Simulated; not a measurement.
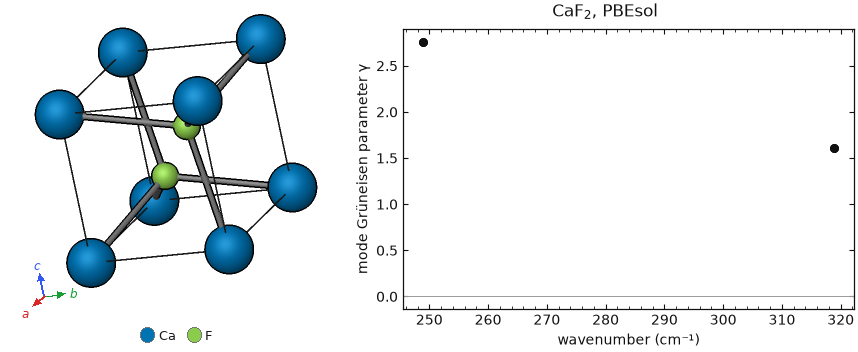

Calculation: mode Grüneisen parameters, minus d ln(frequency) over d ln(volume), from cells at 0.98 and 1.02 times the rest volume with shape and atoms relaxed, modes matched by rank; plane waves with PAW datasets, Γ-centred k mesh. Level: PBEsol, no spin polarisation.

- wave cutoff: 420 eV
- k mesh: 8×8×8
- occupations: fixed
- phonon method: linear response
- q mesh: 1×1×1

The given structure:
```xyz
3
Lattice="0.0000 2.7104 2.7104 2.7104 0.0000 2.7104 2.7104 2.7104 0.0000" Properties=species:S:1:pos:R:3 pbc="T T T"
Ca    0.0000    0.0000    0.0000
F     1.3552    1.3552    1.3552
F     4.0656    4.0656    4.0656
```

Figure. Mode Grüneisen parameters against frequency for CaF₂, space group Fm-3m (No. 225). The cell is drawn beside the plot.

They run from 1.61 to 2.76; none is negative, so every mode shown stiffens under compression.

Run times: 6 timed runs behind this took 1.3 to 31 s of wall time each (median 18 s), on one thread of Arm Neoverse V1 or Intel Xeon Platinum 8259CL (Skylake/Cascade Lake). The hosts were shared, and the program was a development build.
